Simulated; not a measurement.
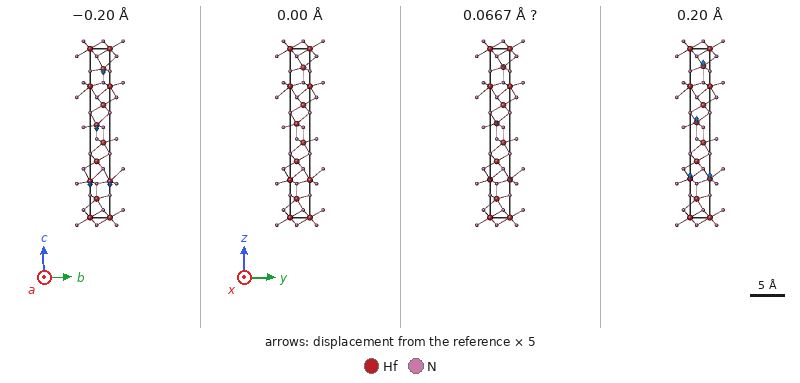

A scan of a crystal of Hf3N4 (R-3m): a Hf atom (one in each cell of 7 atoms) is moved along Cartesian [0 0 1], all else fixed. Style: ball-and-stick. Shown: the conventional cell (3 times the calculation's cell), along the a axis. Blue arrows: displacements from the reference. Lengths and directions refer to the drawn axes.

Computed with an electronic-structure code, DFT PBEsol, scalar-relativistic, plane waves, PAW. Set-up: plane-wave cutoff 420 eV; k-point mesh 12 × 12 × 12; occupations gaussian; smearing width 0.05 eV; no spin polarisation. Energies (free energies at the smearing named) are counted from the relaxed crystal.

```tsv
displacement (Å)	energy change (meV/cell)
−0.2000	390
−0.1333	169
−0.0667	42
0.0000	0
0.0667	?
0.1333	160
0.2000	357
```

Estimate the missing energy from the other rows, and compare with the calculation.

Answer. A straight line between the two neighbours gives 80 meV/cell. A cubic through the four nearest rows (−0.0667, 0.0000, 0.1333, 0.2000) gives, with Lagrange weights, (−0.1664)(42) + (0.6660)(0) + (0.6670)(160) + (−0.1666)(357) = 40 meV/cell. The calculation gives 41 meV/cell, so the cubic is 1 meV/cell too low and the straight line 39 meV/cell too high, as the curve bends upwards here.

The whole profile:

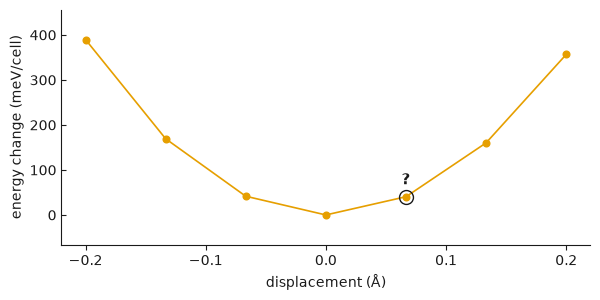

Cost: 7 of the runs behind this (PBEsol single point; inputs of 7 atoms) took 36 to 96 s of wall time each (median 76 s), on 2 threads of Arm Neoverse V2 or Intel Xeon at 2.5 GHz (Skylake/Cascade Lake). Launch command: `dft run input.yaml --threads 2 --pin off --max-ram 5120MiB --backend cpu --events-out ev --progress --plain --runs-dir out`. The hosts were shared with other jobs. The program was a development build.
